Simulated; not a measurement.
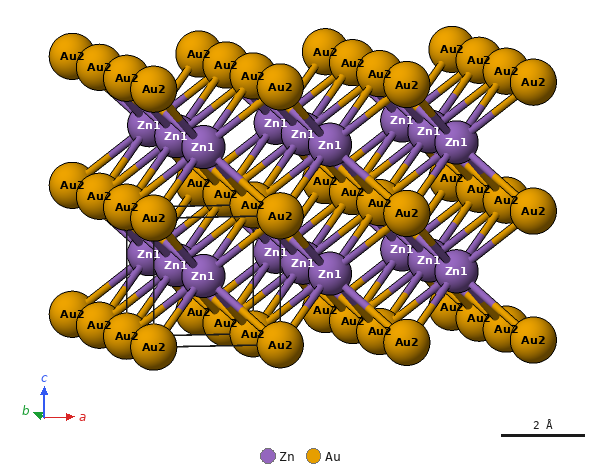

Reference structure: a symmetric starting cell of ZnAu. A ball-and-stick model of the cell of the calculation, repeated 3 × 3 × 2 with one cell outlined, seen from a free direction.

Method: DFT PBEsol, scalar-relativistic, plane waves, PAW. (plane-wave cutoff 420 eV; k-point mesh 12 × 12 × 12; occupations gaussian; smearing width 0.1 eV; no spin polarisation)

Change: The cell is strained by −2.6 % along [1 1 1] and +3.4 % across it (volume +4.2 %), the atoms keeping their fractional coordinates. No relaxation follows. The starting cell wasn't computed here and needn't be at equilibrium, so the pressure needn't be due to the change alone.

Input file:
```yaml
crystal:
  lattice:
    - [3.19197063, -0.06294, -0.06294]
    - [-0.06294, 3.19197063, -0.06294]
    - [-0.06294, -0.06294, 3.19197063]
  atoms:
    - { symbol: Zn, position: [0.5, 0.5, 0.5] }
    - { symbol: Au, position: [0.0, 0.0, 0.0] }
basis:
  ecutwfc: 420
kpoints:
  mp_grid: { grid: [12, 12, 12] }
hamiltonian:
  xc: pbesol
scf:
  occupations: { method: gaussian, width: 0.1 }
output:
  forces: true
  stress: true
  eigenvalues: true
```

Command:
```bash
dft run input.yaml --threads 1 --pin off --max-ram 1331MiB --backend cpu --events-out ev --progress --plain --runs-dir out
```

### What does the calculation give for the changed structure?

The pressure is −6.5 GPa (not all of it need come from the change, since the unchanged cell can be under pressure at this level too). The principal stresses (compression positive) are −2.4 GPa along [1 1 1] and −8.6 GPa across it. All forces vanish by symmetry. Some distances before and after: Au–Zn 2.725 → 2.655 to 2.801 Å. The space group (tolerance 0.01 Å) goes from Pm-3m (No. 221) to R-3m (No. 166).

Drawn alike, the variant:

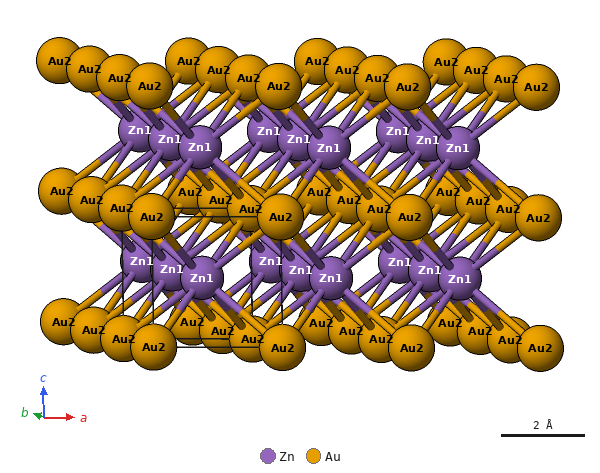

The PBEsol single point behind this (2 atoms in its input) took 3 s of wall time on one thread (processor not recorded). The program was a development build.
